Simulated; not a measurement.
Read the following structure.

```
CELL_PARAMETERS angstrom
3.69100 0.00000 0.00000
-1.84550 3.19650 0.00000
0.00000 0.00000 6.09632
ATOMIC_POSITIONS crystal
Zr 0.00000 0.00000 0.00000
S 0.66667 0.33333 0.76433
S 0.33333 0.66667 0.23567
```

Q: Interpret the file: composition, symmetry and coordination.

A: Its composition is ZrS2. The atoms follow space group P-3m1 (No. 164); the Bravais lattice is primitive hexagonal. Its structure type: cadmium iodide (CdI₂, 1T) type. One cell contains 1 Zr, 2 S, 3 atoms in all. The polyhedra are ZrS6 octahedra; they share edges. Zr bonds to six S in an octahedral arrangement at 2.57 Å. The S atoms are each bonded to three Zr in a trigonal pyramidal arrangement at 2.57 Å. Some metal-metal contacts may not be counted. The contacts within bonding distance build ZrS2 layers parallel to (001).

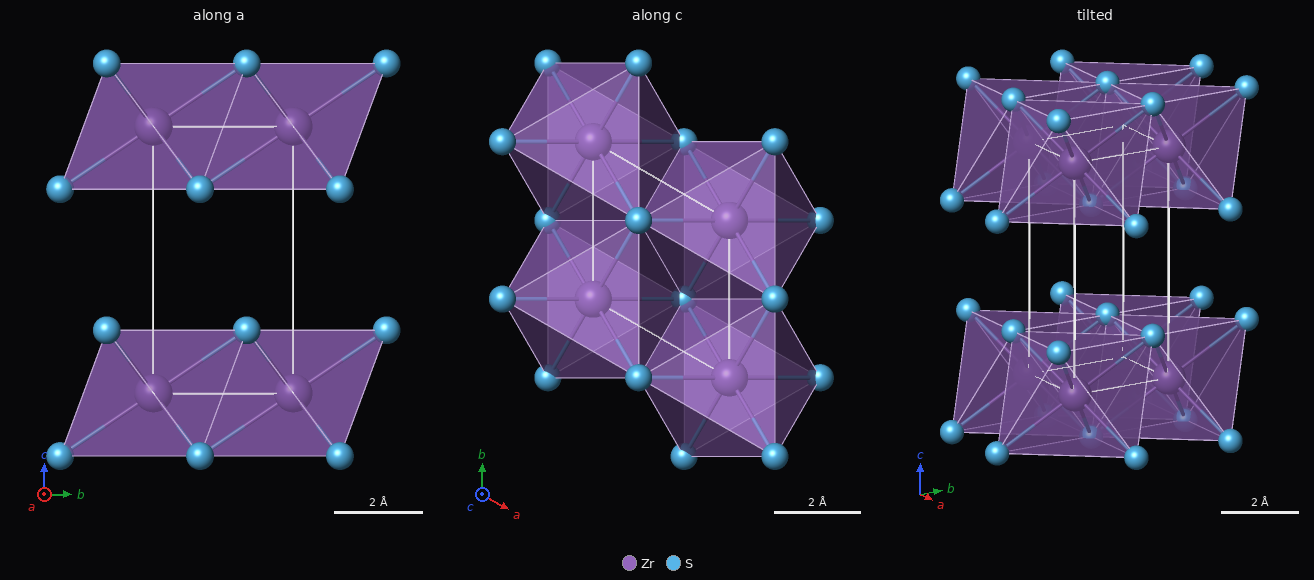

We look at a polyhedral model of the crystal along the a axis, along the c axis and slightly off an axis. The conventional unit cell is outlined; an atom on or near a face, edge or corner is repeated at each equivalent position. Some neighbours outside the box are added.

Provenance: a structure listed in the Materials Project. Earlier steps of the study may have refined or changed the cell and positions. A calculation with the program used it as input.

Run time: a run of the calculation behind this (3 atoms in its input, 2 SCF iterations) took 12 s of wall time on one thread of Arm Neoverse V2, with a peak memory of 0.49 GiB. Launch command: `dft run input.yaml --threads 1 --pin off --max-ram 2560MiB --backend cpu --events-out ev --progress --plain --runs-dir out`. The host was shared, so the time is rough. The program was a development build.
